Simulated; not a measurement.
System: Se, space group P3_121 (No. 152).

The cell holds 3 atoms.

Computed with an electronic-structure code: volume and cell lengths of one structure relaxed by several density functionals; plane waves with PAW datasets, Γ-centred k mesh. All runs: no spin polarisation.

```csv
setting,value
occupations,Gaussian
smearing width,0.02 eV
```

The space group named is that of the starting cell.

Describe the result: the volume by functional. The cases: PBE; PBE+D3(BJ); PBEsol.

PBEsol gives 24.14 Å³/atom, PBE+D3(BJ) 24.47 Å³/atom and PBE 29.85 Å³/atom. The gap on the k mesh, in eV, is 1.035 for PBE, 0.518 for PBE+D3(BJ) and 0.462 for PBEsol.

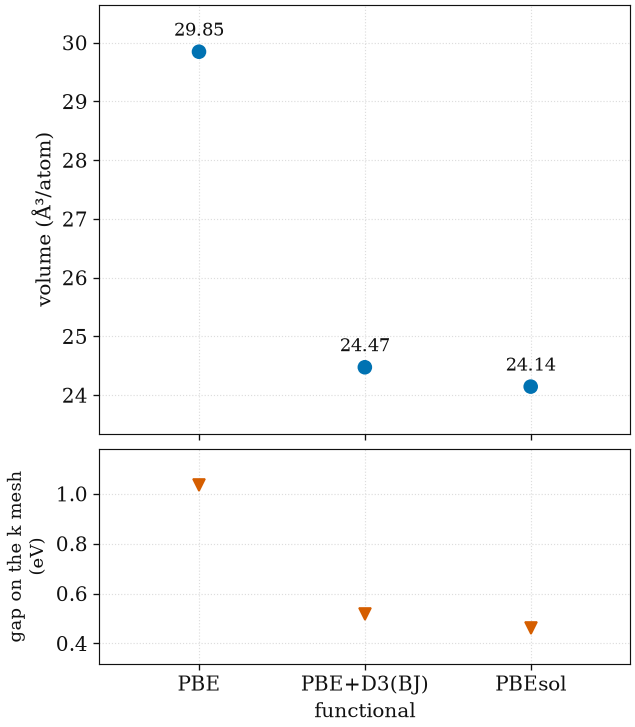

Keep in mind: a crossing between the sampled k points may be missed.

Run times: of two of the runs behind this (inputs of 3 atoms), the shorter took 58 s of wall time and the longer 87 s, on one thread of AMD EPYC 7R43 (Zen 3). The hosts were shared, and the program was a development build.
